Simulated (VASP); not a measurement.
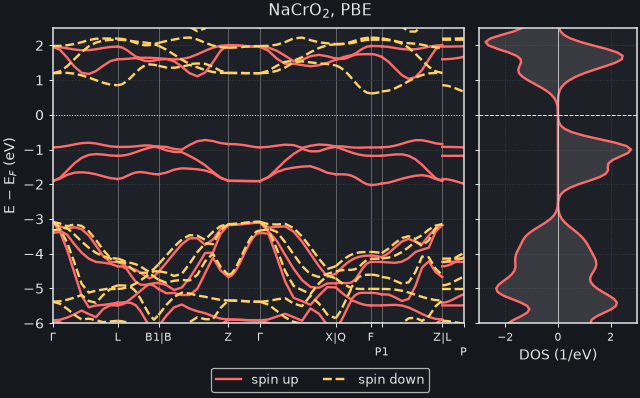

Band structure and density of states. Energies are counted from the Fermi level. Spin-down states are drawn negative. The DOS curve is built from the levels of the k mesh with Gaussians 0.55 eV wide, which also blur the band edges; ripples of that width can come from the mesh.

This input was run:

POSCAR:
```
NaCrO2
1.0
    1.4954021916      0.8633708579      5.2541103959
   -1.4954021916      0.8633708579      5.2541103959
    0.0000000000     -1.7267417157      5.2541103959
Cr Na O
1 1 2
Direct
    0.0000000000      0.0000000000      0.0000000000
    0.5000000000      0.5000000000      0.5000000000
    0.7328037200      0.7328037200      0.7328037200
    0.2671962800      0.2671962800      0.2671962800
```

INCAR.step1:
```
PREC = Accurate ; ENCUT = 900
EDIFF = 1E-6 ; ISMEAR = -1
SIGMA = 0.05 ; LREAL = False
LASPH = True ; NELM = 120
ALGO = Normal ; ISIF = 2
LWAVE = False ; LCHARG = True
ISPIN = 2 ; MAGMOM = 3 0 0 0
LORBIT = 11 ; LMAXMIX = 4
GGA = PE
```

KPOINTS.step1:
```
Automatic mesh
0
Gamma
  10 10 10
```

INCAR.step2:
```
PREC = Accurate ; ENCUT = 900
EDIFF = 1E-6 ; ISMEAR = 0
SIGMA = 0.05 ; LREAL = False
LASPH = True ; NELM = 120
ALGO = Normal ; ISIF = 2
LWAVE = False ; LCHARG = False
ISPIN = 2 ; MAGMOM = 3 0 0 0
LORBIT = 11 ; LMAXMIX = 4
GGA = PE ; ICHARG = 11
```

KPOINTS.step2:
```
path GLB1,BZGX,QFP1Z,LP
10
line-mode
reciprocal
 0.0000000000  0.0000000000  0.0000000000  G
 0.5000000000  0.0000000000  0.0000000000  L

 0.5000000000  0.0000000000  0.0000000000  L
 0.5000000000  0.1846680187 -0.1846680187  B1

 0.8153319813  0.5000000000  0.1846680187  B
 0.5000000000  0.5000000000  0.5000000000  Z

 0.5000000000  0.5000000000  0.5000000000  Z
 0.0000000000  0.0000000000  0.0000000000  G

 0.0000000000  0.0000000000  0.0000000000  G
 0.3423340093  0.0000000000 -0.3423340093  X

 0.6576659907  0.3423340093  0.0000000000  Q
 0.5000000000  0.5000000000  0.0000000000  F

 0.5000000000  0.5000000000  0.0000000000  F
 0.6576659907  0.6576659907  0.1846680187  P1

 0.6576659907  0.6576659907  0.1846680187  P1
 0.5000000000  0.5000000000  0.5000000000  Z

 0.5000000000  0.0000000000  0.0000000000  L
 0.8153319813  0.3423340093  0.3423340093  P
```

System: NaCrO2, space group R-3m (No. 166), 4 atoms in the primitive cell.

Computed with VASP: PBE, VASP PAW PBE potentials, release 64 (Cr_pv, Na_pv, O_h), collinear spin, ferromagnetic start, no spin-orbit coupling, 10×10×10 k mesh, 900 eV cutoff, Fermi-Dirac smearing of 0.05 eV.

Metal, semiconductor or insulator, and what is the gap?

A semiconductor. The gap along this path is 1.34 eV and indirect, from the valence-band top between B and Z to the conduction-band bottom at F; the smallest direct gap within one spin is 1.81 eV, between P1 and Z. The top filled level has spin up and the bottom empty one spin down.

What do the unequal spin channels mean for the moment?

The two spin channels differ: the cell has a net moment of 3.0 μB, with spin up in the majority.

The run ends ferromagnetic, with 3.00 μB a cell. A cell with one magnetic atom can't hold antiferromagnetic order, which such compounds often take. LDA, GGA and most meta-GGA functionals understate gaps. The cell is a database's computed one. In reduced coordinates of the cell that was run, L is (0.5, 0, 0), B1 is (0.5, 0.185, −0.185), B is (0.815, 0.5, 0.185), Z is (0.5, 0.5, 0.5), X is (0.342, 0, −0.342), Q is (0.658, 0.342, 0), F is (0.5, 0.5, 0), P1 is (0.658, 0.658, 0.185) and P is (0.815, 0.342, 0.342).

Run time: the PBE band structure behind this (4 atoms in its input) took 26 min (wall time) on one MPI rank of Intel Xeon Platinum 8488C (Sapphire Rapids). The command was `mpirun -np 1 vasp_std > vasp.out`. The host was shared with other jobs, which can slow a run.
